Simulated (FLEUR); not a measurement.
**FeSi2: 6 runs along one coordinate**

System: FeSi2 (3 atoms in the cell).
Method: Kohn-Sham DFT of a periodic cell, PBEsol, all-electron, spin-polarised (FLEUR MaX-R8.1 (later development tree)).

The 6 runs differ only in the geometry, by an even scaling of the cell at fixed fractional positions. The structure derives from an entry of the Crystallography Open Database.

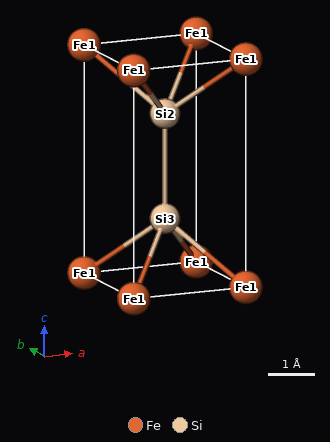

Figure 1. The structure of run 4 (ball-and-stick view of the cell of the calculation, seen slightly off an axis; atoms are numbered from 1 in the order of the input). An atom can appear more than once, as a periodic image.

## Input of run 4
```
<?xml version="1.0" encoding="UTF-8" standalone="no"?>
<fleurInput fleurInputVersion="0.39">
   <comment>
      FeSi2                                                                                               
   </comment>
   <calculationSetup>
      <cutoffs Kmax="5.24" Gmax="16.2" GmaxXC="16.2" numbands="0"/>
      <scfLoop itmax="60" minDistance="0.00001" maxIterBroyd="15" imix="Anderson" alpha="0.05" precondParam="0.0" spinf="2.0" sdNocoIR="T"/>
      <coreElectrons ctail="T" frcor="F" kcrel="0" coretail_lmax="0"/>
      <xcFunctional name="PBEs" relativisticCorrections="F"/>
      <magnetism jspins="2"/>
      <soc l_soc="F" theta="0.0" phi="0.0" spav="F"/>
      <expertModes spex="0" secvar="F"/>
      <geometryOptimization l_f="T" forcealpha="1.0" forcemix="BFGS" epsdisp="0.0005" epsforce="0.0002"/>
      <ldaU l_linMix="F" mixParam="0.05" spinf="1.0"/>
   </calculationSetup>
   <cell>
      <bzIntegration valenceElectrons="40.0" mode="hist" fermiSmearingEnergy="0.00183747">
         <kPointListSelection listName="default-1"/>
         <!-- k-points included here -->
         <xi:include xmlns:xi="http://www.w3.org/2001/XInclude" href="kpts.xml"> </xi:include>
      </bzIntegration>
      <!-- symmetry operations included here -->
      <xi:include xmlns:xi="http://www.w3.org/2001/XInclude" href="sym.xml"> </xi:include>
      <bulkLattice scale="1.0">
         <bravaisMatrix>
            <row-1>    5.0720249184263997     0.0000000000000000     0.0000000000000000</row-1>
            <row-2>    0.0000000000000000     5.0720249184263997     0.0000000000000000</row-2>
            <row-3>    0.0000000000000000     0.0000000000000000     9.6905155669488003</row-3>
         </bravaisMatrix>
      </bulkLattice>
   </cell>
   <atomSpecies>
      <species name="Iron (Fe) 3.000" element="Fe" atomicNumber="26">
         <mtSphere radius="2.12" gridPoints="721" logIncrement="0.017"/>
         <atomicCutoffs lmax="9" lnonsphr="9"/>
         <electronConfig flipSpins="F">
            <coreConfig>(1s1/2) (2s1/2) (2p1/2) (2p3/2)</coreConfig>
            <valenceConfig>(3s1/2) (3p1/2) (3p3/2) (4s1/2) (3d3/2) (3d5/2)</valenceConfig>
            <stateOccupation state="(3d3/2)" spinUp="1.5" spinDown="0.9"/>
            <stateOccupation state="(3d5/2)" spinUp="3.0" spinDown="0.6"/>
         </electronConfig>
         <energyParameters s="4" p="4" d="3" f="4"/>
         <lo type="SCLO" l="0" n="3" eDeriv="0"/>
         <lo type="SCLO" l="1" n="3" eDeriv="0"/>
         <lo type="SCLO" l="1" n="3" eDeriv="1"/>
         <lo type="SCLO" l="2" n="3" eDeriv="2"/>
         <lo type="SCLO" l="3" n="4" eDeriv="2"/>
      </species>
      <species name="Silicon (Si)" element="Si" atomicNumber="14">
         <mtSphere radius="1.87" gridPoints="639" logIncrement="0.018"/>
         <atomicCutoffs lmax="8" lnonsphr="8"/>
         <electronConfig flipSpins="F">
            <coreConfig>(1s1/2)</coreConfig>
            <valenceConfig>(2s1/2) (2p1/2) (2p3/2) (3s1/2) (3p1/2) (3p3/2)</valenceConfig>
            <stateOccupation state="(3p1/2)" spinUp="0.333333" spinDown="0.333333"/>
            <stateOccupation state="(3p3/2)" spinUp="0.666667" spinDown="0.666667"/>
         </electronConfig>
         <energyParameters s="3" p="3" d="3" f="4"/>
         <lo type="SCLO" l="0" n="2" eDeriv="0"/>
         <lo type="SCLO" l="1" n="2" eDeriv="0"/>
         <lo type="SCLO" l="2" n="3" eDeriv="2"/>
         <lo type="SCLO" l="3" n="4" eDeriv="2"/>
      </species>
   </atomSpecies>
   <atomGroups>
      <atomGroup species="Iron (Fe) 3.000">
         <relPos label="                   1">.0000000000 .0000000000 .0000000000</relPos>
         <force calculate="T" relaxXYZ="TTT"/>
      </atomGroup>
      <atomGroup species="Silicon (Si)">
         <relPos label="                   2">1.000/2.000 1.000/2.000 -.2700000000</relPos>
         <relPos label="                   3">1.000/2.000 1.000/2.000 .2700000000</relPos>
         <force calculate="T" relaxXYZ="TTT"/>
      </atomGroup>
   </atomGroups>
   <output dos="F" band="F" slice="F">
      <checks vchk="F" cdinf="F"/>
      <bandDOS minEnergy="-.5*Htr" maxEnergy="0.5*Htr" sigma="0.015" storeEVData="T"/>
      <vacuumDOS vacdos="F" integ="F" star="F" nstars="0" locx1="0.0" locy1="0.0" locx2="0.0" locy2="0.0" nstm="0" tworkf="0.0"/>
      <unfoldingBand unfoldBand="F" supercellX="1" supercellY="1" supercellZ="1"/>
      <plotting iplot="0" polar="F">
         <plot TwoD="T" vec1="  1.0  0.0  0.0" vec2="  0.0  1.0  0.0" vec3="  0.0  0.0  1.0" zero="  0.0  0.0  0.0" file="plot"/>
      </plotting>
      <chargeDensitySlicing numkpt="0" minEigenval="0.0" maxEigenval="0.0" nnne="0" pallst="F"/>
      <specialOutput eonly="F"/>
      <moessbauerParams electricFieldGradient="T" isomerShift="T" coreHyperfine="T" valenceHyperfine="T"/>
      <magneticCircularDichroism mcd="F" energyLo="-10.0" energyUp="0.0"/>
   </output>
  <!-- We include the file relax.xml here to enable relaxations (see documentation) -->
  <xi:include xmlns:xi="http://www.w3.org/2001/XInclude" href="relax.xml"> <xi:fallback/> </xi:include>
</fleurInput>
```

Command:
```bash
inpgen -f crystal.txt -profile fastHighL; mpirun -n 4 fleur_MPI -pe_per_kpt 1
```

Lattice vectors (Å) and fractional positions of run 4:
```
   2.684000    0.000000    0.000000
   0.000000    2.684000    0.000000
   0.000000    0.000000    5.128000
Fe  0.000000  0.000000  0.000000
Si  0.500000  0.500000  0.730000
Si  0.500000  0.500000  0.270000
```

Run 2 has the same physical settings and fractional positions; its lattice vectors (Å) are:
```
   2.647725    0.000000    0.000000
   0.000000    2.647725    0.000000
   0.000000    0.000000    5.058694
```

## Results, with one run withheld

| run | volume per atom (Å³) | free energy per atom, from the lowest run given (meV) |
| --- | --- | --- |
| 1 | 11.575 | 23.33 |
| 2 | 11.821 | ? |
| 3 | 12.068 | 0.75 |
| 4 | 12.314 | 0.00 |
| 5 | 12.806 | 16.08 |
| 6 | 13.053 | 31.58 |

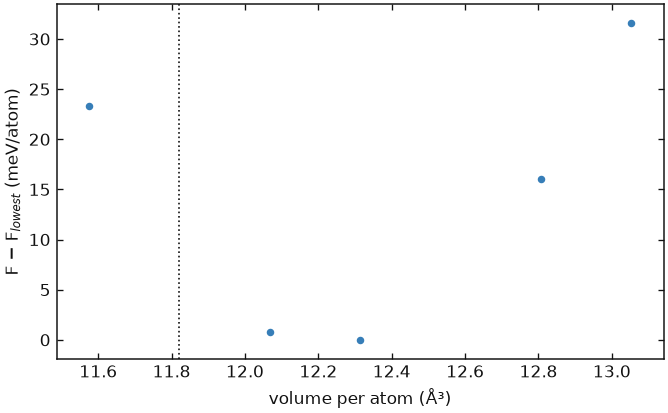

Figure 2. Free energy per atom of the runs given; the dotted line marks run 2.

Fit the runs given and predict run 2.

A cubic polynomial in V^(−2/3) (the Birch–Murnaghan form), fitted to the 5 runs given, misses them by at most 0.03 meV per atom. With x = V^(−2/3) − 0.18722 Å⁻², it reads F = 0.38186 − 1277.1 x + 4.8777e+05 x² + 1.039e+06 x³ (meV per atom). At run 2 it gives 8.23 meV per atom, and the run itself gives 8.27. The fit has its minimum at 12.217 Å³ per atom, where V d²F/dV² gives 204 GPa. Cell shape and fractional positions are held, so this is the stiffness under even scaling; the relaxed bulk modulus wasn't computed.

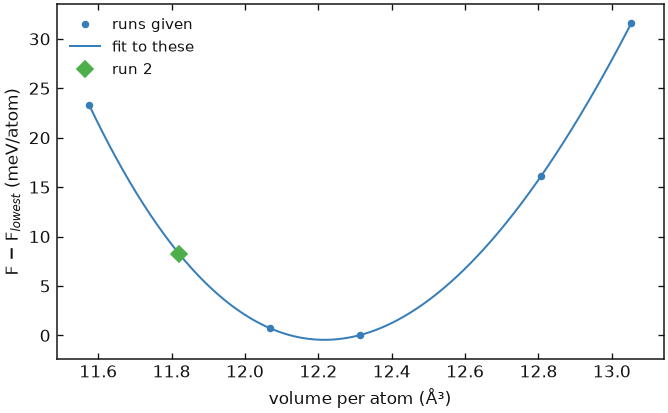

Figure 3. The fit and the withheld run.

## Output (run 2)
```
Welcome to FLEUR        (www.flapw.de)
      MaX-Release 8.1          (www.max-centre.eu)

 ========== k-point set info ==========
 Selected k-point list: default-1
 k-point list type: mesh
 10 x 10 x 5
 Number of k points: 63

 ------------Calculation Setup---------------------------
 Number of MPI-tasks      :            4
 Number of PE/node        :            4
 Number of OMP-threads    :            1
 Using exactly            1  PE per kpt
 Using exactly            1  PE per kpt
 k-points in parallel     :            4
 pe's per k-point         :            1
 No of k-point loops      :           15
 Info/Warning             : your k-point parallelism is not fully load-balanced
 Using exactly            1  PE per kpt
 Using exactly            1  PE per kpt
 Eigenvalue solver        :       lapack
 Number of basis functions:          701
 Approximate size of matrices (H+S) per k-point:         0.007 GB
 --------------------------------------------------------

 Iteration:     1   Distance:      33.59653373 me/bohr^3

 Iteration:     2   Distance:      30.34638633 me/bohr^3

 Iteration:     3   Distance:      24.49709889 me/bohr^3

 Iteration:     4   Distance:      18.22046392 me/bohr^3

 Iteration:     5   Distance:      13.34472834 me/bohr^3

 Iteration:     6   Distance:      15.62575416 me/bohr^3

 Iteration:     7   Distance:       8.48949731 me/bohr^3

 Iteration:     8   Distance:       7.69639534 me/bohr^3

 Iteration:     9   Distance:       5.26387010 me/bohr^3

 Iteration:    10   Distance:       2.28439733 me/bohr^3

 Iteration:    11   Distance:       1.81509923 me/bohr^3

 Iteration:    12   Distance:       1.04735471 me/bohr^3

 Iteration:    13   Distance:       1.69931645 me/bohr^3

 Iteration:    14   Distance:       1.07507290 me/bohr^3

 Iteration:    15   Distance:       0.44623790 me/bohr^3

 Iteration:    16   Distance:       0.43473643 me/bohr^3

 Iteration:    17   Distance:       0.40976360 me/bohr^3

 Iteration:    18   Distance:       0.27406954 me/bohr^3

 Iteration:    19   Distance:       0.28250264 me/bohr^3

 Iteration:    20   Distance:       0.24177998 me/bohr^3

 Iteration:    21   Distance:       0.20967311 me/bohr^3

 Iteration:    22   Distance:       0.13935012 me/bohr^3

 Iteration:    23   Distance:       0.11509960 me/bohr^3

 Iteration:    24   Distance:       0.04306723 me/bohr^3

 Iteration:    25   Distance:       0.05614851 me/bohr^3

 Iteration:    26   Distance:       0.02040154 me/bohr^3

 Iteration:    27   Distance:       0.02891852 me/bohr^3

 Iteration:    28   Distance:       0.01461502 me/bohr^3

 Iteration:    29   Distance:       0.00807702 me/bohr^3

 Iteration:    30   Distance:       0.00803853 me/bohr^3

 Iteration:    31   Distance:       0.00751554 me/bohr^3

 Iteration:    32   Distance:       0.00571333 me/bohr^3

 Iteration:    33   Distance:       0.00448249 me/bohr^3

 Iteration:    34   Distance:       0.00341529 me/bohr^3

 Iteration:    35   Distance:       0.00455346 me/bohr^3

 Iteration:    36   Distance:       0.00293165 me/bohr^3

 Iteration:    37   Distance:       0.00069150 me/bohr^3

 Iteration:    38   Distance:       0.00059711 me/bohr^3

 Iteration:    39   Distance:       0.00024095 me/bohr^3

 Iteration:    40   Distance:       0.00029349 me/bohr^3

 Iteration:    41   Distance:       0.00007071 me/bohr^3

 Iteration:    42   Distance:       0.00000857 me/bohr^3

 ********************************************************************
 Run finished successfully
 Stop message:
   all done
 ********************************************************************
```

Cost: 5 of the runs behind this (PBEsol equation of state; inputs of 3 atoms) took 3.4 to 4.6 min of wall time each (median 3.9 min), on 4 MPI ranks of Arm Neoverse V1. The hosts were shared, so the times are rough.
